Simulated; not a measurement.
# Fermi surface of Ti$_{4}$O$_{5}$ (I4/m)

Input file:

```yaml
crystal:
  lattice:
    - [-3.30616792, 3.30616792, 2.07528548]
    - [3.30616792, -3.30616792, 2.07528548]
    - [3.30616792, 3.30616792, -2.07528548]
  atoms:
    - { symbol: Ti, position: [0.39130247, 0.21654752, 0.60784999] }
    - { symbol: Ti, position: [0.78345248, 0.39130247, 0.17475496] }
    - { symbol: Ti, position: [0.21654752, 0.60869753, 0.82524504] }
    - { symbol: Ti, position: [0.60869753, 0.78345248, 0.39215001] }
    - { symbol: O, position: [0.09112985, 0.31074964, 0.40187949] }
    - { symbol: O, position: [0.68925036, 0.09112985, 0.78038021] }
    - { symbol: O, position: [0.31074964, 0.90887015, 0.21961979] }
    - { symbol: O, position: [0.90887015, 0.68925036, 0.59812051] }
    - { symbol: O, position: [0.5, 0.5, 0.0] }
basis:
  ecutwfc: 420
kpoints:
  mp_grid: { grid: [12, 12, 12] }
hamiltonian:
  xc: pbe
  pseudopotentials: { kind: paw }
scf:
  occupations: { method: gaussian, width: 0.05 }
output:
  forces: true
  eigenvalues: true
  eigenstates:
    nscf_kmesh: { grid: [16, 16, 16] }
    top_band: c6
    de_dk: true
    localisation: true
  stress: true
checkpoint:
  write: ck
  compress: false
  write_wavefunctions: false
  write_every: 100000
```

Launched as:

```sh
dft run input.yaml --threads 4 --pin off --max-ram 9216MiB --backend cpu --events-out ev --progress --plain --runs-dir out
```

The calculation used DFT PBE, scalar-relativistic, plane waves, PAW; levels and slopes on a dense k mesh at the converged density. No spin polarisation. The levels come from a k mesh of 16×16×16 points. The geometry was not relaxed. The cell comes from a database of computed structures, not from a measurement.

## 1. The sheets

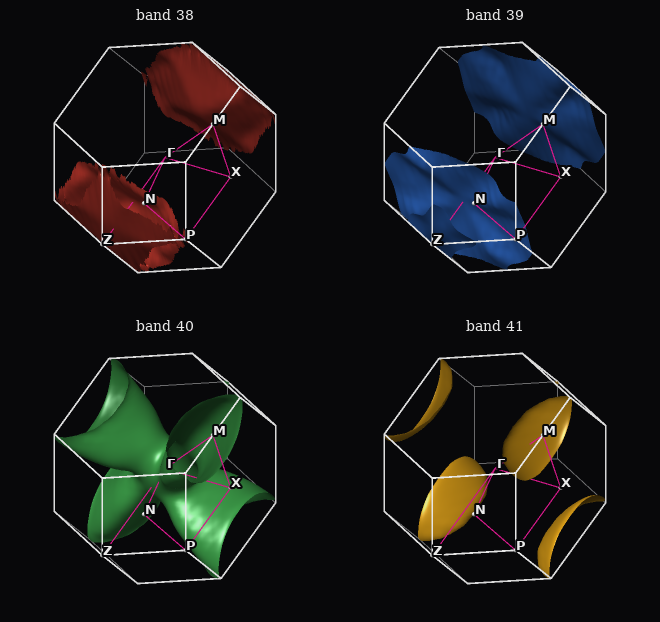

The figure shows the computed Fermi surface of this crystal. Each panel holds one band. The brighter face of a sheet looks towards empty states.

Question: Describe the Fermi surface sheet by sheet.

Answer: Four bands cross the Fermi level.

Band 38: an open sheet between a filled part that runs through the repeated zones in all directions and an empty one that does so in two.
Band 39: open, warped sheets that part slabs of filled states from slabs of empty ones.
Band 40: an open sheet between a empty part that runs through the repeated zones in all directions and a filled one that does so in two.
Band 41: one electron pocket centred at M (5.6 % of the zone).
A pocket cut by a face of the zone is counted once with the part on the opposite face.
The shape of the surface of band 38 changes its kind within 0.04 eV of this level, so small parts may appear, vanish, join or separate.

Question: What does the calculation give for N(E_F) and the Drude plasma frequency?

Answer: The density of states at the Fermi level is 3.5 states/eV per primitive cell. The intraband plasma frequencies along the cartesian axes x, y and z of the cell as given are 2.9, 2.9 and 6.0 eV.

## 2. Speeds

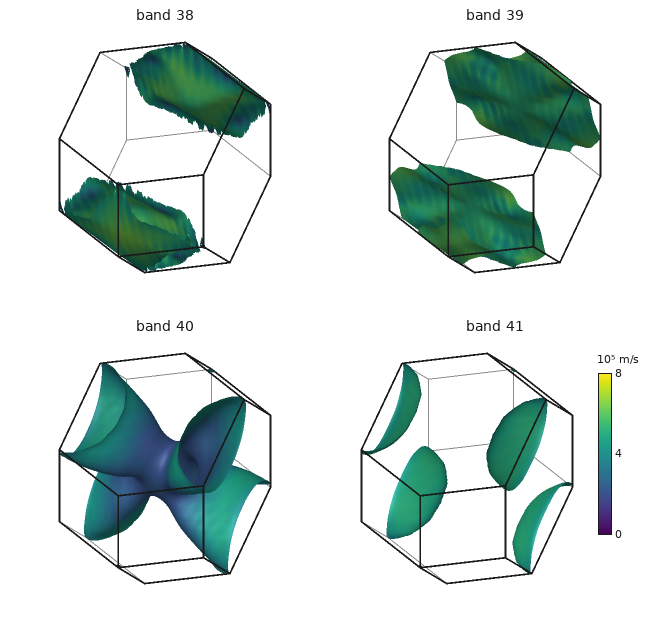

Fermi surface of this crystal, coloured by the Fermi speed.

Question: How fast are the electrons on each sheet?

Answer: Band 38: 3.5 to 6.4 × 10⁵ m/s over most of the sheet, 5.1 × 10⁵ m/s on average over states. Band 39: 4.4 to 6.1 × 10⁵ m/s over most of the sheet, 5.2 × 10⁵ m/s on average over states. Band 40: 2.1 to 4.7 × 10⁵ m/s over most of the sheet, 3.1 × 10⁵ m/s on average over states. Band 41: 4.2 to 5.2 × 10⁵ m/s over most of the sheet, 4.8 × 10⁵ m/s on average over states.

Question: Which of these bands adds most to the density of states at the Fermi level?

Answer: Band 40, with 1.7 of 3.5 states/eV per cell.

## 3. Cuts and bands

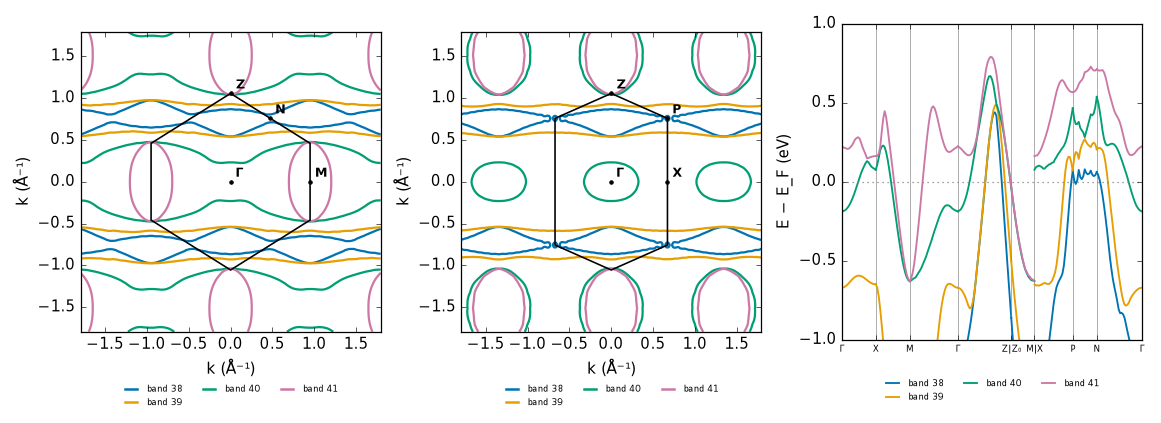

This crystal: cuts through the Fermi surface in the plane through Γ, M and Z and the plane through Γ, X and P, and the bands that cross the Fermi level.

Question: Give each band's level at the labelled points, in eV from the Fermi level.

Answer:
```tsv
band	Γ	M	X	P	N
band 38	below	below	below	+0.07	+0.06
band 39	−0.67	below	−0.65	+0.07	+0.20
band 40	−0.19	−0.63	+0.08	+0.47	+0.54
band 41	+0.22	−0.63	+0.16	+0.57	+0.71
```

Negative values are filled states; "above" and "below" lie outside the plotted window.

No Hubbard term was used and no spin, so a compound that is really a magnetic or Mott insulator can come out metallic. A magnetic state wasn't tried and may lie lower. The mesh is coarse (steps of 0.11 Å⁻¹). Necks and pockets thinner than about two mesh steps aren't resolved, so separate pockets may in truth be joined.

Cost: 97 s on 4 threads of Arm Neoverse N1, with other jobs on the host, peak memory 1.2 GiB.
